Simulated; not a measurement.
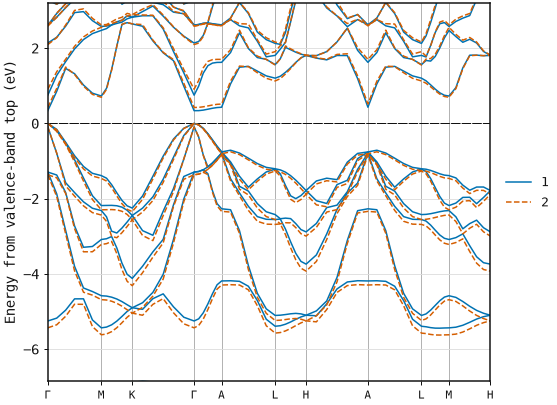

Band structures of CaZn2As2, space group P-3m1 (No. 164), 5 atoms in the cell, in two conditions, on a common k axis. Each is counted from its own valence-band top. DFT with PBE, PAW plane waves, no spin polarisation.

Q: Which set of bands belongs to which condition: 21.17 Å³ per atom or 21.94 Å³ per atom?

A: 1: 21.94 Å³ per atom; 2: 21.17 Å³ per atom. At 21.94 Å³ per atom the gap along the path is 0.34 eV, direct; at 21.17 Å³ per atom the gap along the path is 0.42 eV, direct.

Run times: of two timed runs behind this (inputs of 5 atoms), the shorter needed 58 s of wall time and the longer 66 s, on one thread (processor not recorded). The program was a development build.
